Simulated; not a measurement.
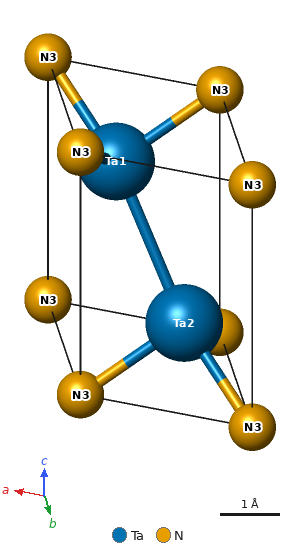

Reference structure: a symmetric starting cell of Ta2N. Style: ball-and-stick. Shown: the cell of the calculation, from a free direction.

Computed with an electronic-structure code, DFT r2SCAN, scalar-relativistic, plane waves, PAW. Set-up: plane-wave cutoff 500 eV; k-point mesh 15 × 15 × 10; occupations gaussian; smearing width 0.1 eV; no spin polarisation.

Now this is done to it. All lengths are scaled by +3.8 % (volume +12.0 %), the atoms keeping their fractional coordinates. No relaxation follows. The starting cell wasn't computed here and needn't be at equilibrium, so the pressure needn't be due to the change alone.

Predict the response.

The pressure is −29.7 GPa (not all of it need come from the change, since the unchanged cell can be under pressure at this level too). The principal stresses (compression positive) are −28.6 GPa along c and −30.3 GPa across it. The largest forces, 0.47 eV/Å, act on Ta1 and Ta2; on Ta1 it points along +c. Near-neighbour distances before and after: Ta–Ta 3.113 → 3.233 Å, Ta–Ta 3.063 → 3.181 Å, Ta–Ta 2.990 → 3.105 Å, N–Ta 2.184 → 2.268 Å. The space group stays P-3m1 (No. 164).

Drawn alike, the variant:

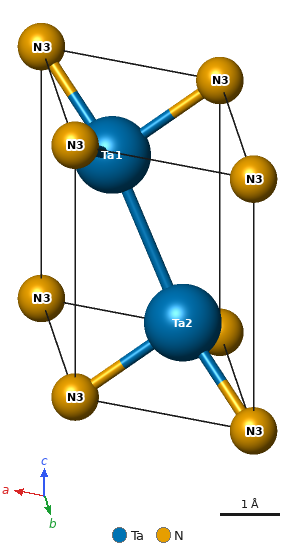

Cost: the r2SCAN single point behind this (3 atoms in its input) took 70 s of wall time on one thread (processor not recorded). Command: `dft run input.yaml --threads 1 --pin off --max-ram 1331MiB --backend cpu --events-out ev --progress --plain --runs-dir out`. The program was a development build.
